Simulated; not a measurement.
Mo: single-point calculation (part 2 of 2)

Continued. System: Mo (slab, 27 atoms in the cell). Method: DFT PBE+D3(BJ), scalar-relativistic, plane waves, PAW, no spin polarisation; cutoff 420 eV, 3×3×1 k-mesh, Gaussian smearing of 0.1 eV. The structure derives from an entry of the Crystallography Open Database. It belongs to a series of runs on one base structure; here: the slab at its places in the relaxed adsorbed structure.

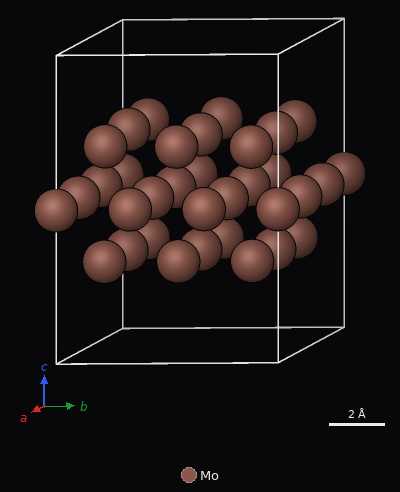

The structure as given in the input (spheres-only view of the cell of the calculation, with the vacuum cut short, seen slightly off an axis). An atom can appear more than once, as a periodic image.

### Output, continued
```
  k-point 1: bands = ["-58.9143", "-58.8594", "-58.7987", "-58.7756", "-58.7665", "-58.7506", "-58.7254", "-58.7003", "-58.6820", "-58.6072", "-58.5703", "-58.5600", "-58.5347", "-58.5148", "-58.5013", "-58.4907", "-58.4864", "-58.4818", "-58.4766", "-58.4735", "-58.4571", "-58.4544", "-58.4419", "-58.4047", "-58.3982", "-58.3868", "-58.3807", "-33.6221", "-33.4831", "-33.4727", "-33.4567", "-33.4247", "-33.4093", "-33.3846", "-33.3338", "-33.3153", "-33.2867", "-33.2728", "-33.2430", "-33.2316",
      "-33.2136", "-33.2012", "-33.1654", "-33.1545", "-33.1248", "-33.1006", "-33.0975", "-33.0200", "-33.0025", "-32.9700", "-32.9599", "-32.9354", "-32.9225", "-32.9019", "-32.8699", "-32.8450", "-32.8268", "-32.7814", "-32.7629", "-32.7229", "-32.7143", "-32.6994", "-32.6769", "-32.6616", "-32.6595", "-32.6451", "-32.6398", "-32.6346", "-32.6267", "-32.6090", "-32.5992", "-32.5930", "-32.5871", "-32.5803", "-32.5580", "-32.5361", "-32.5126", "-32.5066", "-32.4973", "-32.4597",
      "-32.4380", "-32.4174", "-32.3981", "-32.3819", "-32.3558", "-32.3511", "-32.3425", "-32.3354", "-32.3163", "-32.3118", "-32.2906", "-32.2805", "-32.2753", "-32.2516", "-32.2383", "-32.2263", "-32.1969", "-32.1535", "-32.1415", "-32.1261", "-32.1142", "-32.0918", "-32.0799", "-32.0348", "-32.0297", "-32.0180", "-32.0073", "-31.9966", "-3.7550", "-2.8777", "-2.5583", "-2.3981", "-2.3275", "-2.3118", "-2.1807", "-2.1498", "-2.1355", "-2.1041", "-2.0363", "-1.9005",
      "-1.8767", "-1.8682", "-1.7592", "-1.6629", "-1.6425", "-1.6089", "-1.5000", "-1.4713", "-1.4268", "-1.4010", "-1.3681", "-1.2808", "-1.1608", "-1.0316", "-0.8544", "-0.8329", "-0.8041", "-0.7876", "-0.7097", "-0.6637", "-0.6455", "-0.6127", "-0.5754", "-0.5404", "-0.4730", "-0.4484", "-0.4305", "-0.4066", "-0.3532", "-0.3188", "-0.1887", "-0.1751", "-0.1288", "-0.0886", "-0.0726", "-0.0290", "-0.0136", "0.1840", "0.2641", "0.3378",
      "0.3854", "0.5136", "0.6351", "0.7133", "0.7477", "0.7993", "0.9410", "1.0332", "1.0594", "1.0716", "1.1474", "1.1813", "1.2161", "1.2314", "1.3388", "1.3522", "1.4330", "1.6871", "1.7011", "1.7323", "1.8971", "1.9712", "2.0032", "2.0498", "2.0951", "2.1321", "2.2315", "2.2846", "2.4207", "2.4812", "2.5060", "2.5767", "2.7235", "2.8545", "2.8934", "2.9224", "2.9500", "2.9896", "3.1189", "3.2189",
      "3.2455", "3.3097", "3.4094", "3.4624", "3.4978", "3.5085", "3.5627", "3.5900", "3.5997", "3.6617", "3.7163", "3.7538", "3.7942", "3.8371", "3.9341", "3.9669", "3.9786", "4.0187", "4.0822", "4.1040", "4.1189", "4.1415", "4.1553", "4.1894", "4.2526", "4.3541", "4.3957"]
  k-point 2: bands = ["-58.9144", "-58.8592", "-58.7989", "-58.7760", "-58.7662", "-58.7506", "-58.7252", "-58.7001", "-58.6823", "-58.6073", "-58.5704", "-58.5596", "-58.5349", "-58.5146", "-58.5016", "-58.4913", "-58.4876", "-58.4825", "-58.4768", "-58.4720", "-58.4566", "-58.4539", "-58.4396", "-58.4081", "-58.3973", "-58.3876", "-58.3796", "-33.6222", "-33.4809", "-33.4753", "-33.4532", "-33.4273", "-33.4085", "-33.3846", "-33.3372", "-33.3131", "-33.2905", "-33.2721", "-33.2424", "-33.2260",
      "-33.2138", "-33.2038", "-33.1709", "-33.1485", "-33.1246", "-33.1005", "-33.0978", "-33.0192", "-33.0008", "-32.9701", "-32.9599", "-32.9333", "-32.9221", "-32.9060", "-32.8702", "-32.8424", "-32.8302", "-32.7811", "-32.7614", "-32.7238", "-32.7138", "-32.6991", "-32.6777", "-32.6652", "-32.6558", "-32.6457", "-32.6399", "-32.6328", "-32.6269", "-32.6098", "-32.6003", "-32.5918", "-32.5884", "-32.5825", "-32.5545", "-32.5383", "-32.5122", "-32.5088", "-32.4964", "-32.4599",
      "-32.4388", "-32.4172", "-32.3988", "-32.3802", "-32.3553", "-32.3514", "-32.3405", "-32.3359", "-32.3230", "-32.3109", "-32.2906", "-32.2766", "-32.2724", "-32.2504", "-32.2411", "-32.2254", "-32.1988", "-32.1523", "-32.1406", "-32.1240", "-32.1141", "-32.0995", "-32.0790", "-32.0344", "-32.0296", "-32.0190", "-32.0071", "-31.9923", "-3.7550", "-2.8780", "-2.5563", "-2.3981", "-2.3254", "-2.3124", "-2.1820", "-2.1489", "-2.1292", "-2.1084", "-2.0422", "-1.9001",
      "-1.8835", "-1.8645", "-1.7582", "-1.6623", "-1.6424", "-1.6036", "-1.4939", "-1.4786", "-1.4313", "-1.3986", "-1.3694", "-1.2823", "-1.1616", "-1.0320", "-0.8477", "-0.8351", "-0.8062", "-0.7895", "-0.7104", "-0.6676", "-0.6418", "-0.6060", "-0.5765", "-0.5383", "-0.4637", "-0.4544", "-0.4395", "-0.4117", "-0.3498", "-0.3166", "-0.1892", "-0.1737", "-0.1248", "-0.0943", "-0.0745", "-0.0260", "-0.0089", "0.1804", "0.2654", "0.3354",
      "0.3850", "0.5091", "0.6311", "0.7109", "0.7460", "0.7981", "0.9401", "1.0292", "1.0629", "1.0765", "1.1448", "1.1818", "1.2072", "1.2280", "1.3416", "1.3625", "1.4370", "1.6855", "1.7004", "1.7310", "1.8970", "1.9712", "2.0027", "2.0467", "2.0987", "2.1328", "2.2358", "2.2874", "2.4250", "2.4782", "2.5031", "2.5856", "2.7246", "2.8544", "2.8890", "2.9286", "2.9533", "2.9909", "3.1251", "3.2209",
      "3.2478", "3.3066", "3.4055", "3.4583", "3.5015", "3.5065", "3.5671", "3.5836", "3.6019", "3.6506", "3.7195", "3.7457", "3.7959", "3.8530", "3.9409", "3.9640", "3.9766", "4.0238", "4.0840", "4.0987", "4.1194", "4.1380", "4.1506", "4.2042", "4.2501", "4.3582", "4.3980"]
  k-point 4: bands = ["-58.9049", "-58.8319", "-58.8240", "-58.8213", "-58.7508", "-58.7470", "-58.7097", "-58.7070", "-58.6765", "-58.5969", "-58.5597", "-58.5473", "-58.5366", "-58.5289", "-58.5191", "-58.5169", "-58.4908", "-58.4776", "-58.4659", "-58.4651", "-58.4591", "-58.4424", "-58.4318", "-58.4286", "-58.4151", "-58.3821", "-58.3571", "-33.5897", "-33.5657", "-33.5624", "-33.5215", "-33.5169", "-33.4195", "-33.3452", "-33.3382", "-33.3112", "-33.2841", "-33.2747", "-33.2628", "-33.2515",
      "-33.2094", "-33.1874", "-33.1741", "-33.1265", "-33.1119", "-33.1004", "-33.0849", "-33.0775", "-33.0719", "-33.0511", "-32.9077", "-32.8721", "-32.8638", "-32.8252", "-32.8131", "-32.8029", "-32.7914", "-32.7871", "-32.7793", "-32.6878", "-32.6769", "-32.6678", "-32.6558", "-32.6461", "-32.6385", "-32.6339", "-32.6215", "-32.6185", "-32.5939", "-32.5754", "-32.5729", "-32.5621", "-32.5544", "-32.5330", "-32.5031", "-32.4827", "-32.4778", "-32.4722", "-32.4613", "-32.4483",
      "-32.4276", "-32.4004", "-32.3851", "-32.3740", "-32.3668", "-32.3604", "-32.3426", "-32.3386", "-32.3279", "-32.3044", "-32.2788", "-32.2755", "-32.2706", "-32.2506", "-32.2366", "-32.2219", "-32.2040", "-32.1855", "-32.1721", "-32.1598", "-32.1500", "-32.1256", "-32.1232", "-32.1125", "-32.1052", "-32.0946", "-32.0844", "-32.0762", "-3.6153", "-2.8203", "-2.5100", "-2.4547", "-2.3250", "-2.2900", "-2.2777", "-2.2739", "-2.1702", "-2.1459", "-2.0698", "-2.0379",
      "-2.0128", "-1.8155", "-1.7768", "-1.6459", "-1.6038", "-1.5822", "-1.5292", "-1.2587", "-1.2532", "-1.2278", "-1.1860", "-1.1246", "-0.8213", "-0.7922", "-0.7816", "-0.7609", "-0.7031", "-0.6929", "-0.6081", "-0.5845", "-0.5430", "-0.5192", "-0.5005", "-0.4756", "-0.4492", "-0.4211", "-0.3753", "-0.3437", "-0.3119", "-0.2398", "-0.2101", "-0.0988", "-0.0296", "0.0181", "0.2305", "0.2601", "0.3190", "0.3366", "0.3699", "0.3794",
      "0.3940", "0.5544", "0.5641", "0.5771", "0.6014", "0.9001", "0.9825", "1.0005", "1.0272", "1.0380", "1.0643", "1.1182", "1.1561", "1.1678", "1.3262", "1.4224", "1.4714", "1.5016", "1.5197", "1.5599", "1.6044", "1.6388", "1.6461", "1.6581", "1.7102", "1.9037", "2.0221", "2.0957", "2.1845", "2.2129", "2.2594", "2.3588", "2.3926", "2.4719", "2.5055", "2.5192", "2.5538", "2.6036", "2.7069", "2.7667",
      "2.8681", "2.9122", "2.9163", "2.9907", "3.0291", "3.1981", "3.2200", "3.2696", "3.3653", "3.4989", "3.5481", "3.5909", "3.6213", "3.6939", "3.7849", "3.8357", "3.8397", "3.8854", "3.9164", "3.9869", "4.0041", "4.0415", "4.0821", "4.1225", "4.1535", "4.2370", "4.4486"]
```

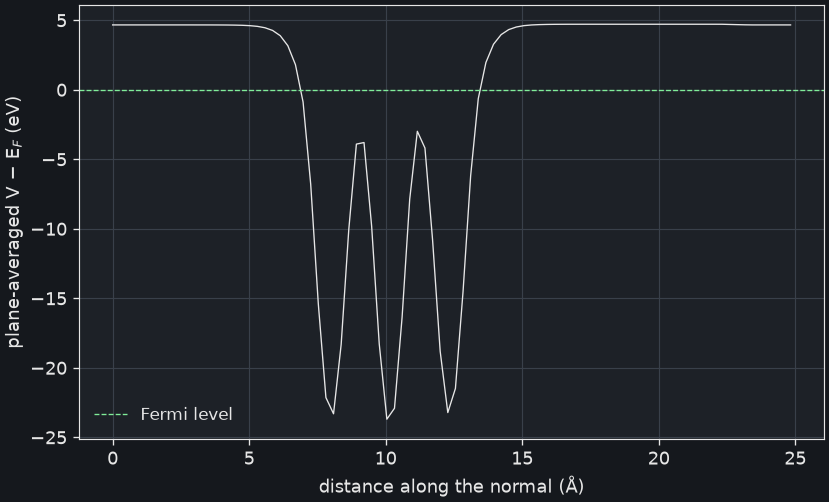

Plane average of the electrostatic potential energy of an electron across the cell, from the Fermi level. The vacuum level lies 4.70 eV above the Fermi level on the upper side and 4.66 eV on the lower.

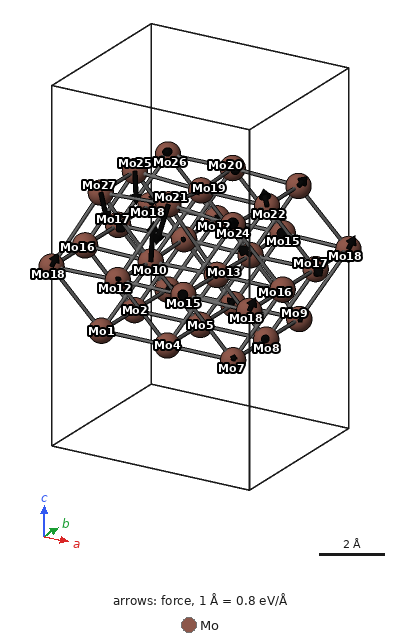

Forces on the atoms as black arrows (ball-and-stick view of the cell of the calculation, with the vacuum cut short, seen slightly off an axis; atoms are numbered from 1 in the order of the input); the smallest are left out. The largest act on Mo21 (1.07 eV/Å); Mo10 (1.05 eV/Å); Mo25 (0.86 eV/Å); Mo27 (0.81 eV/Å), among others. The geometry is not a stationary point of this energy.

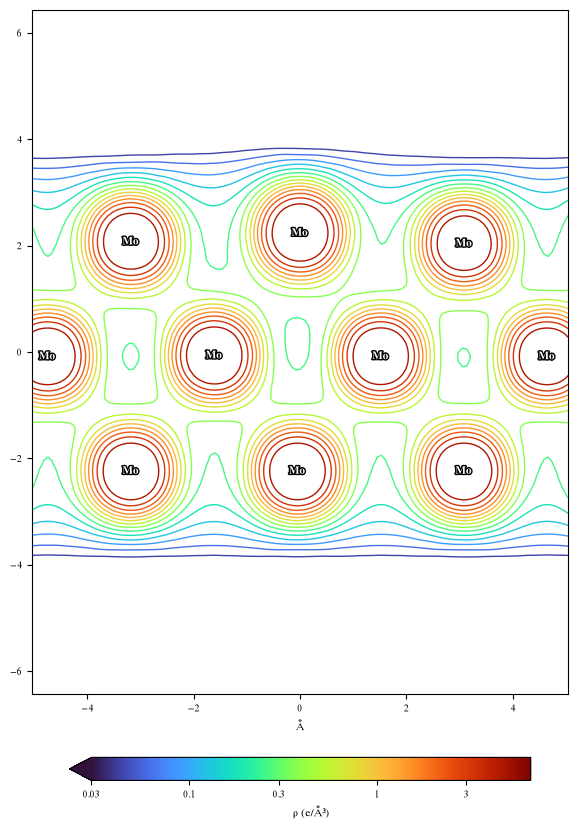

Valence charge density (pseudo) on the (11̄0) plane of the calculation cell, a cut from vacuum to vacuum. Mo–Mo (2.67 Å): ρ at the midpoint is about 0.43 e/Å³. Mo–Mo (2.68 Å): ρ is about 0.43 e/Å³ halfway. Mo–Mo (2.77 Å): ρ is about 0.36 e/Å³ halfway. Mo–Mo (2.81 Å): ρ at the midpoint is about 0.34 e/Å³. The density dies away to nearly zero in the vacuum. Core electrons are frozen (PAW), so the fields are smoothed inside the atomic spheres.

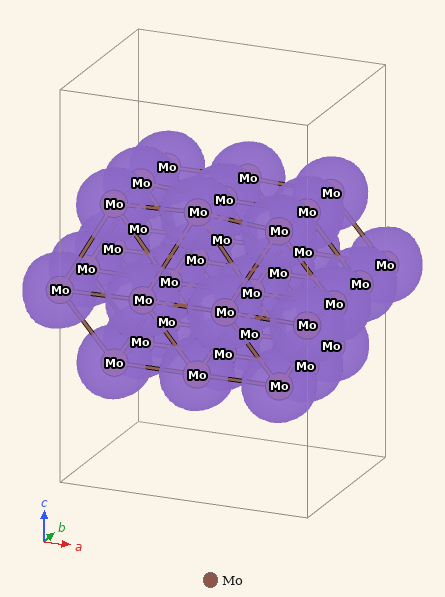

Isosurface of the valence charge density (pseudo) at 0.6 e/Å³ (purple), seen at an oblique angle. Sticks mark near contacts. At this value the density breaks into separate islands; it holds about 75 % of the electrons treated as valence (semicore included). It is pinched off along the Mo–Mo (2.60 Å), Mo–Mo (2.64 Å), Mo–Mo (2.69 Å) and Mo–Mo (2.73 Å) contacts. On the grid the lowest density along these lines, outside the cores, is 0.48 e/Å³ (Mo–Mo, 2.60 Å), 0.45 e/Å³ (Mo–Mo, 2.64 Å), 0.41 e/Å³ (Mo–Mo, 2.69 Å) and 0.38 e/Å³ (Mo–Mo, 2.73 Å).

Timing: the PBE+D3(BJ) single point behind this (27 atoms in its input) needed 47 s on 8 threads of Arm Neoverse V1, with a peak memory of 6.9 GiB. Launch command: `dft run input.yaml --threads 8 --pin off --max-ram 20480MiB --backend cpu --events-out ev --progress --plain --runs-dir out`. The host was shared, and the program was a development build.
